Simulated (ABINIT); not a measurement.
# Single-point calculation, with input and output: Si

- system: Si (P-1, 1 atom in the cell)
- method: Kohn-Sham DFT of a periodic cell, PBE, JTH PAW PBE v2.0, no spin polarisation (ABINIT 10.8.3)

The structure derives from a Materials Project entry.

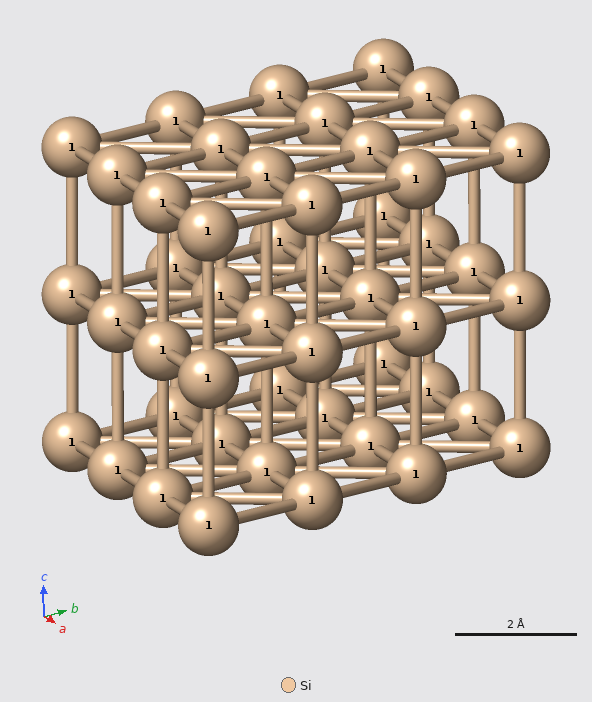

*The structure as given in the input (ball-and-stick view of the cell of the calculation, repeated 3 × 3 × 2, seen slightly off an axis; atoms are numbered from 1 in the order of the input).*

Near neighbours in the crystal (not all of them lie inside the picture): Si has 8 Si at 2.49 to 2.66 Å.

## Results in brief

- outcome: converged
- space group (tolerance 0.01 Å): P-1 (2)
- electrons treated: 4
- free energy: −108.1657 eV
- Fermi energy: 8.983 eV
- gap on the k-point mesh: none (metallic)
- pressure: 3.39 GPa
- largest force (length of the vector): under 0.001 eV/Å
- hardware: 1 thread of Arm Neoverse V1, 24 GiB of memory available, shared host
- wall time: 26 s
- peak memory: 0.12 GiB

## Input file
```
# Pseudopotentials
pp_dirpath "./"
pseudos "Si.GGA_PBE-JTH.xml"

# Structure
structure "poscar:POSCAR"
natom 1
chkprim 0
chksymtnons 0
tolsym 1.0e-6

# Plane-wave basis
ecut 408.170794 eV
pawecutdg 30.0
pawxcdev 0

# k points
kptopt 1
ngkpt 12 12 11
nshiftk 1
shiftk 0.0 0.0 0.0

# Exchange and correlation
ixc 11

# Bands and occupations
nband 6
occopt 3
tsmear 0.05 eV

# SCF cycle
nstep 100
tolvrs 1.0e-9

# Output
iomode 3
prtwf 0
prteig 0
prtebands 0
prtden 1
prtvha 1
prtvclmb 1
prtpot 1
```

## File POSCAR
```
Si
1.0
    2.6622503000     -0.0362423300     -0.0068309500
   -1.3625119300      2.2317606800      0.0418965100
   -0.0064290300      0.0418196400      2.4877607300
Si
1
Direct
    0.0000000000      0.0000000000      0.0000000000  Si
```

Command:
```bash
abinit run.abi > log 2>&1
```

## Output
```
.Version 10.8.3 of ABINIT
 Symmetries : space group P-1 (#  2); Bravais aP (primitive triclinic)
================================================================================
 Values of the parameters that define the memory need of the present run
     intxc =       0    ionmov =       0      iscf =      17    lmnmax =       8
     lnmax =       4     mgfft =      18  mpssoang =       2    mqgrid =    3001
     natom =       1  nloc_mem =       2    nspden =       1   nspinor =       1
    nsppol =       1      nsym =       2    n1xccc =       1    ntypat =       1
    occopt =       3   xclevel =       2
       mpw =         285          nfft =        5832          nkpt =         794
 PAW method is used; the additional fine FFT grid is defined by:
   mgfftf=        27    nfftf =     17496
================================================================================
================================================================================

--------------------------------------------------------------------------------
------------- Echo of variables that govern the present computation ------------
--------------------------------------------------------------------------------
 -outvars: echo values of preprocessed input variables --------
            acell      1.0000000000E+00  1.0000000000E+00  1.0000000000E+00 Bohr
              amu      2.80855000E+01
          chkprim           0
      chksymtnons           0
             ecut      1.50000000E+01 Hartree
                       outvar_i_n : Printing only first  50 k-points.
              ixc          11
                       outvar_i_n : Printing only first  50 k-points.
         kptrlatt       12    0    0      0   12    0      0    0   11
          kptrlen      5.17205296E+01
            natom           1
            nband           6
            ngfft          18      18      18
          ngfftdg          27      27      24
             nkpt         794
            nstep         100
             nsym           2
           ntypat           1
                       prtocc : prtvol=0, do not print more k-points.
           occopt           3
        pawecutdg      3.00000000E+01 Hartree
         pawxcdev           0
        prtebands           0
           prteig           0
           prtpot           1
         prtvclmb           1
           prtvha           1
            prtwf           0
            rprim      5.0309239456E+00 -6.8488077865E-02 -1.2908624680E-02
                      -2.5747743910E+00  4.2174164638E+00  7.9172929531E-02
                      -1.2149105955E-02  7.9027666284E-02  4.7011864465E+00
          spgroup           2
           tolsym      1.00000000E-06
           tolvrs      1.00000000E-09
           tsmear      1.83746611E-03 Hartree
            typat      1
           useylm           1
                       outvars : Printing only first  50 k-points.
            znucl       14.00000

================================================================================

 chkinp: Checking input parameters for consistency.

================================================================================
== DATASET  1 ==================================================================

--- !DatasetInfo
iteration_state: {dtset: 1, }
dimensions: {natom: 1, nkpt: 794, mband: 6, nsppol: 1, nspinor: 1, nspden: 1, mpw: 285, }
cutoff_energies: {ecut:  15.0, pawecutdg:  30.0, }
electrons: {nelect:   4.00000000E+00, charge:   0.00000000E+00, occopt:   3.00000000E+00, tsmear:   1.83746611E-03, }
meta: {optdriver: 0, ionmov: 0, optcell: 0, iscf: 17, paral_kgb: 0, }
...

 Exchange-correlation functional for the present dataset will be:
  GGA: Perdew-Burke-Ernzerhof functional - ixc=11
  J.P.Perdew, K.Burke, M.Ernzerhof, PRL 77, 3865 (1996)

 Real(R)+Recip(G) space primitive vectors, cartesian coordinates (Bohr,Bohr^-1):
 R(1)=  5.0309239 -0.0684881 -0.0129086  G(1)=  0.2004329  0.1223952 -0.0015395
 R(2)= -2.5747744  4.2174165  0.0791729  G(2)=  0.0032456  0.2391688 -0.0040121
 R(3)= -0.0121491  0.0790277  4.7011864  G(3)=  0.0004957 -0.0036918  0.2127756
 Unit cell volume ucvol=  9.8888970E+01 bohr^3
 Angles (23,13,12)=  8.81829382E+01  9.03081192E+01  1.22182457E+02 degrees

 Coarse grid specifications (used for wave-functions):

 getcut: wavevector=  0.0000  0.0000  0.0000  ngfft=  18  18  18
         ecut(hartree)=     15.000   => boxcut(ratio)=   2.05358

 Fine grid specifications (used for densities):

 getcut: wavevector=  0.0000  0.0000  0.0000  ngfft=  27  27  24
         ecut(hartree)=     30.000   => boxcut(ratio)=   2.07145

--- Pseudopotential description ------------------------------------------------
- pspini: atom type   1  psp file is ./Si.GGA_PBE-JTH.xml
 Pseudopotential format is: paw10
 basis_size (lnmax)=  4 (lmn_size=  8), orbitals=   0   0   1   1
 Spheres core radius: rc_sph= 1.90944987
 Shapefunction is BESSEL type: shapef(r,l)=aa(1,l)*jl(q(1,l)*r)+aa(2,l)*jl(q(2,l)*r)
 Radius for shape functions =  1.60149249
 Compensation charge density is not taken into account in XC energy/potential

   1.89291167E+01                                ecore*ucvol(ha*bohr**3)
--------------------------------------------------------------------------------

================================================================================

--- !BeginCycle
iteration_state: {dtset: 1, }
solver: {iscf: 17, nstep: 100, nline: 4, wfoptalg: 10, }
tolerances: {tolvrs: 1.00E-09, }
...

     iter   Etot(hartree)      deltaE(h)  residm     nres2
 ETOT  1  -3.9428279701446    -3.943E+00 5.463E-01 5.585E-01
 ETOT  2  -3.9752094190034    -3.238E-02 3.135E-02 1.381E-01
 ETOT  3  -3.9750668528004     1.426E-04 2.296E-02 3.923E-02
 ETOT  4  -3.9750208108777     4.604E-05 2.356E-03 4.086E-04
 ETOT  5  -3.9750168631463     3.948E-06 1.829E-03 4.498E-06
 ETOT  6  -3.9750165025002     3.606E-07 7.699E-04 1.396E-07
 ETOT  7  -3.9750165006923     1.808E-09 6.787E-04 2.470E-08
 ETOT  8  -3.9750165006226     6.971E-11 7.767E-04 3.630E-09
 ETOT  9  -3.9750165006021     2.045E-11 6.404E-04 2.243E-11

 At SCF step    9       nres2   =  2.24E-11 < tolvrs=  1.00E-09 =>converged.

 Cartesian components of stress tensor (hartree/bohr^3)
  sigma(1 1)= -1.34424761E-04  sigma(3 2)=  8.58300831E-05
  sigma(2 2)= -1.51844857E-04  sigma(3 1)=  1.69131512E-07
  sigma(3 3)= -5.91824783E-05  sigma(2 1)= -8.99939740E-05

--- !ResultsGS
iteration_state: {dtset: 1, }
comment   : Summary of ground state results
lattice_vectors:
- [  5.0309239,  -0.0684881,  -0.0129086, ]
- [ -2.5747744,   4.2174165,   0.0791729, ]
- [ -0.0121491,   0.0790277,   4.7011864, ]
lattice_lengths: [   5.03141,    4.94190,    4.70187, ]
lattice_angles: [ 88.183,  90.308, 122.182, ] # degrees, (23, 13, 12)
lattice_volume:   9.8888970E+01
convergence: {deltae:  2.045E-11, res2:  2.243E-11, residm:  6.404E-04, diffor: null, }
etotal    :  -3.97501650E+00
entropy   :   0.00000000E+00
fermie    :   3.30118421E-01
cartesian_stress_tensor: # hartree/bohr^3
- [ -1.34424761E-04,  -8.99939740E-05,   1.69131512E-07, ]
- [ -8.99939740E-05,  -1.51844857E-04,   8.58300831E-05, ]
- [  1.69131512E-07,   8.58300831E-05,  -5.91824783E-05, ]
pressure_GPa:   3.3879E+00
xred      :
- [  0.0000E+00,   0.0000E+00,   0.0000E+00, Si]
cartesian_forces: # hartree/bohr
- [ -0.00000000E+00,  -0.00000000E+00,  -0.00000000E+00, ]
force_length_stats: {min:   0.00000000E+00, max:   0.00000000E+00, mean:   0.00000000E+00, }
...

 Integrated electronic density in atomic spheres:
 ------------------------------------------------
 Atom  Sphere_radius  Integrated_density
    1        1.90945          1.51192159

================================================================================

 ----iterations are completed or convergence reached----

 Mean square residual over all n,k,spin=   51.968E-08; max=  64.035E-05
 reduced coordinates (array xred) for    1 atoms
       0.000000000000      0.000000000000      0.000000000000
 rms dE/dt=  0.0000E+00; max dE/dt=  0.0000E+00; dE/dt below (all hartree)
    1       0.000000000000      0.000000000000      0.000000000000

 cartesian coordinates (angstrom) at end:
    1      0.00000000000000     0.00000000000000     0.00000000000000

 cartesian forces (hartree/bohr) at end:
    1     -0.00000000000000    -0.00000000000000    -0.00000000000000
 frms,max,avg= 0.0000000E+00 0.0000000E+00   0.000E+00  0.000E+00  0.000E+00 h/b

 cartesian forces (eV/Angstrom) at end:
    1     -0.00000000000000    -0.00000000000000    -0.00000000000000
 frms,max,avg= 0.0000000E+00 0.0000000E+00   0.000E+00  0.000E+00  0.000E+00 e/A
 length scales=  1.000000000000  1.000000000000  1.000000000000 bohr
              =  0.529177210544  0.529177210544  0.529177210544 angstroms
 Fermi (or HOMO) energy (hartree) =   0.33012   Average Vxc (hartree)=  -0.41038
 Eigenvalues (hartree) for nkpt= 794  k points:
 kpt#   1, nband=  6, wtk=  0.00063, kpt=  0.0000  0.0000  0.0000 (reduced coord)
  -0.19041    0.60838    0.60899    0.69752    0.73995    0.76619
      occupation numbers for kpt#   1
   2.00000    0.00000    0.00000    0.00000    0.00000    0.00000
 prteigrs : prtvol=0 or 1, do not print more k-points.

--- !EnergyTerms
iteration_state     : {dtset: 1, }
comment             : Components of total free energy in Hartree
kinetic             :  1.54859123670221E+00
hartree             :  3.99724217353501E-02
xc                  : -2.41733134297436E+00
Ewald energy        : -4.94692297545883E+00
psp_core            :  1.91417877062238E-01
local_psp           : -2.28268310447207E-01
PAW spherical_terms :  1.83761724386833E+00
internal            : -3.97492384951228E+00
'-kT*entropy'       : -8.99170184134964E-05
total_energy        : -3.97501376653069E+00
total_energy_eV     : -1.08165634934158E+02
...

--- !EnergyTermsDC
iteration_state     : {dtset: 1, }
comment             : '"Double-counting" decomposition of free energy'
band_energy         :  4.94639534636344E-01
Ewald energy        : -4.94692297545883E+00
psp_core            :  1.91417877062238E-01
xc_dc               : -7.15009508395796E-01
PAW spherical_terms :  1.00094848857232E+00
internal            : -3.97492658358373E+00
'-kT*entropy'       : -8.99170184134964E-05
total_energy_dc     : -3.97501650060214E+00
total_energy_dc_eV  : -1.08165709332033E+02
...

--- !EnergyTermsWithPAWCore
iteration_state     : {dtset: 1, }
comment             : 'Components of total free energy, including PAW core contributions'
Total energy        : -2.90024175366604E+02
Total energy DC     : -2.90024178100675E+02
Total energy (eV)   : -7.89195985657279E+03
Total energy DC (eV): -7.89195993097066E+03
...

 Cartesian components of stress tensor (hartree/bohr^3)
  sigma(1 1)= -1.34424761E-04  sigma(3 2)=  8.58300831E-05
  sigma(2 2)= -1.51844857E-04  sigma(3 1)=  1.69131512E-07
  sigma(3 3)= -5.91824783E-05  sigma(2 1)= -8.99939740E-05

-Cartesian components of stress tensor (GPa)         [Pressure=  3.3879E+00 GPa]
- sigma(1 1)= -3.95491302E+00  sigma(3 2)=  2.52520823E+00
- sigma(2 2)= -4.46742994E+00  sigma(3 1)=  4.97602088E-03
- sigma(3 3)= -1.74120863E+00  sigma(2 1)= -2.64771413E+00

== END DATASET(S) ==============================================================
================================================================================

 -outvars: echo values of variables after computation  --------
            acell      1.0000000000E+00  1.0000000000E+00  1.0000000000E+00 Bohr
           etotal     -3.9750165006E+00
            fcart     -0.0000000000E+00 -0.0000000000E+00 -0.0000000000E+00
            rprim      5.0309239456E+00 -6.8488077865E-02 -1.2908624680E-02
                      -2.5747743910E+00  4.2174164638E+00  7.9172929531E-02
                      -1.2149105955E-02  7.9027666284E-02  4.7011864465E+00
           strten     -1.3442476142E-04 -1.5184485725E-04 -5.9182478265E-05
                       8.5830083078E-05  1.6913151188E-07 -8.9993973973E-05
 Calculation completed.
```
